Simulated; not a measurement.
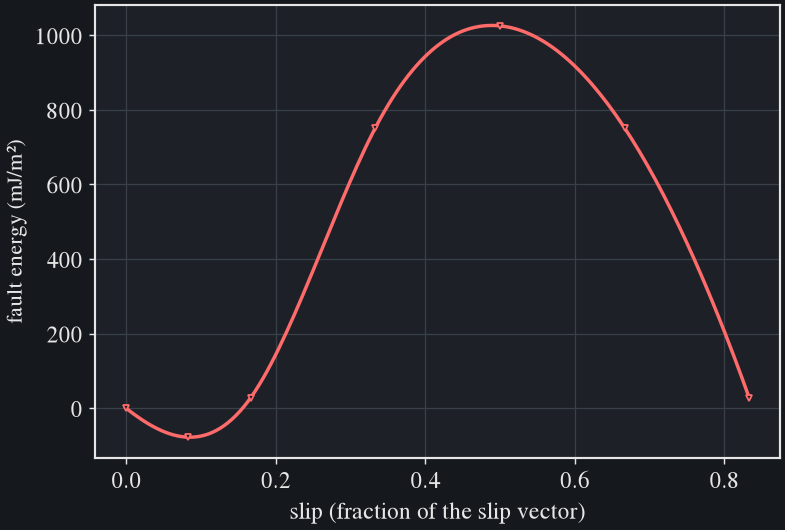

The figure shows the fault energy against slip for Ti, space group Im-3m (No. 229).

The given structure:
```
CELL_PARAMETERS angstrom
-1.62589 1.62589 -1.62589
-1.62589 -1.62589 1.62589
0.00000 6.50358 6.50358
ATOMIC_POSITIONS crystal
Ti 0.00000 0.00000 0.87500
Ti 0.50000 0.50000 0.12500
Ti 0.00000 0.00000 0.37500
Ti 0.50000 0.50000 0.62500
```

How it was computed, with an electronic-structure code: rigid slide of a crystal across a plane by tilting cell vector c, one fault a cell, unrelaxed, by plane-wave density functional theory with PAW datasets, free energies less that of the undisturbed cell; scalar-relativistic. Level: r2SCAN, no spin polarisation.

```json
{"setting": "wave cutoff", "value": "500 eV"}
{"setting": "k mesh", "value": "22×22×7"}
{"setting": "occupations", "value": "Gaussian"}
{"setting": "smearing width", "value": "0.15 eV"}
{"setting": "k shift", "value": "(0, 0, 0) (mesh steps)"}
{"setting": "start", "value": "relaxed"}
{"setting": "height of the cut", "value": "0 (fraction of cell vector c)"}
{"setting": "slip vector", "value": "(1, -1) (multiples of cell vectors a and b)"}
```

The points at slip 0.6667 and 0.8333 follow from computed ones by symmetry.

From this curve and the settings, what does the calculation give for the shear traction at the same points?

The shear traction goes from 0.00 GPa at slip 0.0000 to −6.97 GPa at 0.8333, not monotonically, with a high of 8.25 GPa at 0.3333 and a low of −8.25 GPa at 0.6667.

| slip (fraction of the slip vector) | shear traction (GPa) |
| --- | --- |
| 0.0000 | 0.00 |
| 0.0833 | −1.38 |
| 0.1667 | 6.97 |
| 0.3333 | 8.25 |
| 0.5000 | 0.00 |
| 0.6667 | −8.25 |
| 0.8333 | −6.97 |

Time and hardware: 5 of the runs behind this (r2SCAN single point; inputs of 4 atoms) took 2.2 to 4 min of wall time each (median 3.1 min), on 2 threads of Intel Xeon at 2.5 GHz (Skylake/Cascade Lake). Launch command: `dft run input.yaml --threads 2 --pin off --max-ram 5120MiB --backend cpu --events-out ev --progress --plain --runs-dir out`. The hosts were shared, and the program was a development build.
